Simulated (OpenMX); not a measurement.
## Energy of HfS2 along an even scaling of the cell

System: HfS2 (3 atoms in the cell).
Method: Kohn-Sham DFT of a periodic cell, PBE, OpenMX 2013 PBE set, no spin polarisation (OpenMX 3.8.5).

The 7 runs differ only in the geometry, by an even scaling of the cell at fixed fractional positions. The structure derives from a Materials Project entry.

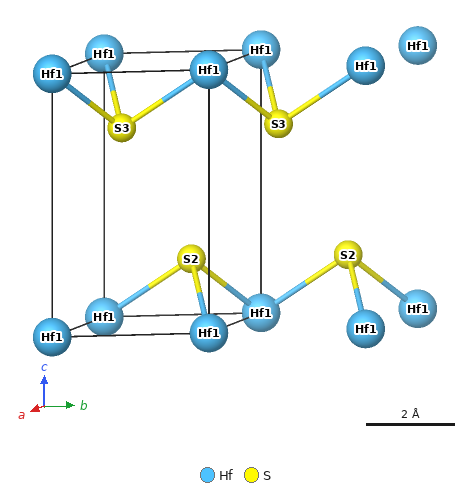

Figure 1. The structure of run 4 (ball-and-stick view of the cell of the calculation, repeated 1 × 2 × 1, seen slightly off an axis; atoms are numbered from 1 in the order of the input). An atom can appear more than once, as a periodic image.

## Input of run 4
```
System.CurrrentDirectory             ./
System.Name                          HfS2
DATA.PATH                            ./DFT_DATA13
level.of.stdout                      1
level.of.fileout                     0
Species.Number                       2
<Definition.of.Atomic.Species
  Hf  Hf7.0-s3p2d2f1         Hf_PBE13
  S   S7.0-s2p2d1f1          S_PBE13
Definition.of.Atomic.Species>

Atoms.Number                         3
Atoms.SpeciesAndCoordinates.Unit     FRAC
<Atoms.SpeciesAndCoordinates
    1  Hf    0.0000000000    0.0000000000    0.0000000000   6.000  6.000
    2  S     0.3333333333    0.6666666667    0.2360479500   3.000  3.000
    3  S     0.6666666667    0.3333333333    0.7639520500   3.000  3.000
Atoms.SpeciesAndCoordinates>

Atoms.UnitVectors.Unit               Ang
<Atoms.UnitVectors
     3.6396641800    0.0000000000    0.0000000000
    -1.8198320900    3.1520416411    0.0000000000
     0.0000000000    0.0000000000    6.0555624700
Atoms.UnitVectors>

scf.XcType                           GGA-PBE
scf.SpinPolarization                 off
scf.ElectronicTemperature            580.226
scf.energycutoff                     400.0
scf.maxIter                          100
scf.EigenvalueSolver                 band
scf.Kgrid                            9 9 5
scf.Mixing.Type                      rmm-diisk
scf.Init.Mixing.Weight               0.05
scf.Min.Mixing.Weight                0.001
scf.Max.Mixing.Weight                0.3
scf.Mixing.History                   25
scf.Mixing.StartPulay                8
scf.criterion                        1.0e-8
MD.Type                              nomd
```

Command:
```bash
openmx HfS2.dat -nt 1 > HfS2.std
```

Lattice vectors (Å) and fractional positions of run 4:
```
   3.639664    0.000000    0.000000
  -1.819832    3.152042    0.000000
   0.000000    0.000000    6.055562
Hf  0.000000  0.000000  0.000000
S   0.333333  0.666667  0.236048
S   0.666667  0.333333  0.763952
```

Run 3 has the same physical settings and fractional positions; its lattice vectors (Å) are:
```
   3.615236    0.000000    0.000000
  -1.807618    3.130886    0.000000
   0.000000    0.000000    6.014920
```

## Results, with one run withheld

```tsv
run	volume per atom (Å³)	free energy per atom, from the lowest run given (meV)	gap on the mesh (eV)
1	21.768	51.11	1.14
2	22.231	28.38	1.16
3	22.694	?	?
4	23.157	3.45	1.20
5	23.620	0.00	1.21
6	24.084	1.78	1.22
7	24.547	8.36	1.23
```

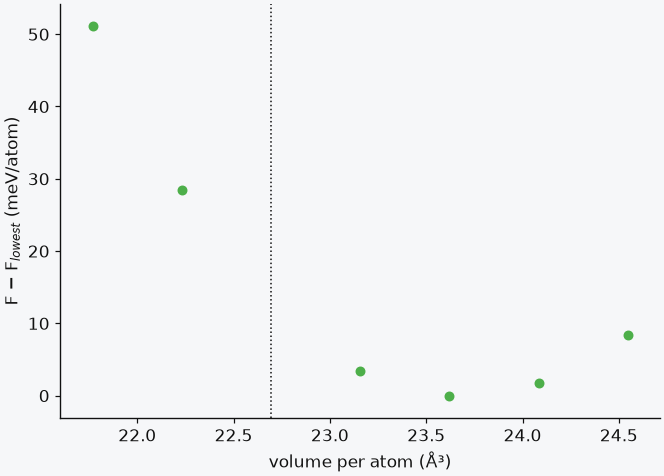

Figure 2. Free energy per atom of the runs given; the dotted line marks run 3.

Fit the runs given and predict run 3.

A cubic polynomial in V^(−2/3) (the Birch–Murnaghan form), fitted to the 6 runs given, misses them by at most 0.01 meV per atom. With x = V^(−2/3) − 0.12294 Å⁻², it reads F = 2.9155 + 3516.5 x + 1.0373e+06 x² + 11415 x³ (meV per atom). At run 3 it gives 12.72 meV per atom, and the run itself gives 12.70. The fit has its minimum at 23.687 Å³ per atom, where V d²F/dV² gives 91.7 GPa. Cell shape and fractional positions are held, so this is the stiffness under even scaling; the relaxed bulk modulus wasn't computed and can be far lower in a crystal of layers, chains or molecules like this one. The gap on the mesh goes, without turning, from 1.14 eV in run 1 to 1.23 eV in run 7; run 3 has 1.18 eV. These are gaps of this functional on this mesh, which can miss the band edges; they aren't the measured gap.

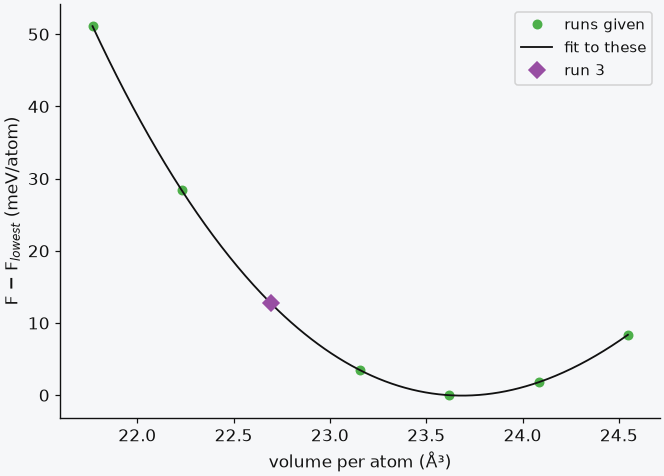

Figure 3. The fit and the withheld run.

## Some lines of the output (run 3)
```
[...]
  Cell_Volume =    459.441617825431 (Bohr^3)
        Total energy (Hartree) at MD = 1
   kloop=0
   kloop=1
   kloop=202
```

Notes: Spin–orbit coupling is left out, which matters for Hf. With a small basis of atomic orbitals these values can differ much from converged plane-wave results.

Run times: 7 timed runs behind this (PBE single point; inputs of 3 atoms) took 2.3 to 2.8 min of wall time each (median 2.5 min), on one thread of AMD EPYC 7R43 (Zen 3). The hosts were shared with other jobs.
